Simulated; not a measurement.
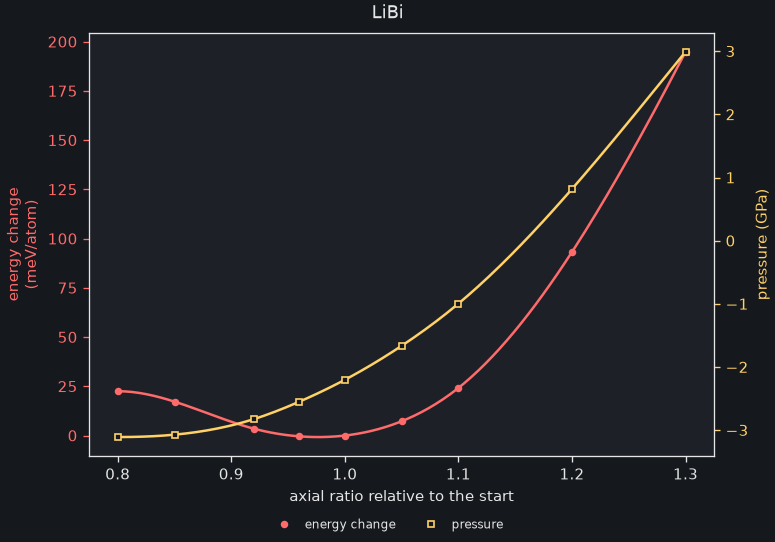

Method: deformation of a crystal at fixed volume, lengths along the axis scaled against those across it, fractional coordinates fixed, by plane-wave density functional theory with PAW datasets, free energies less that of the undisturbed cell, pressure positive in compression; scalar-relativistic. Level: LDA, no spin polarisation.

wave cutoff 420 eV; k mesh 16×16×12; occupations Gaussian; smearing width 0.15 eV; k shift (0, 0, 0) (mesh steps); start as given; path tetragonal; axis direction (0, 0, 1) (Cartesian unit vector).

The given structure:
```
CELL_PARAMETERS angstrom
3.32059 0.00000 0.00000
0.00000 3.32059 0.00000
0.00000 0.00000 4.31979
ATOMIC_POSITIONS crystal
Li 0.50000 0.50000 0.50000
Bi 0.00000 0.00000 0.00000
```

Figure. Energy change and pressure against relative axial ratio for LiBi, space group P4/mmm (No. 123).

The energy change is 23 meV/atom at relative axial ratio 0.80 and 195 meV/atom at 1.30; the lowest computed point is at relative axial ratio 0.96 (0 meV/atom), in a single well. The pressure rises from −3.109 GPa at relative axial ratio 0.80 to 2.992 GPa at 1.30, and changes sign near 1.15.

Caveats: reference crystal is not relaxed; the atomic fractions, and in a volume scan the shape, are frozen while scaling, which makes layered, chain and framework solids too stiff.

Run times: 9 of the runs behind this (LDA single point; inputs of 2 atoms) took 17 to 19 s of wall time each (median 17 s), on one thread (processor not recorded). The program was a development build.
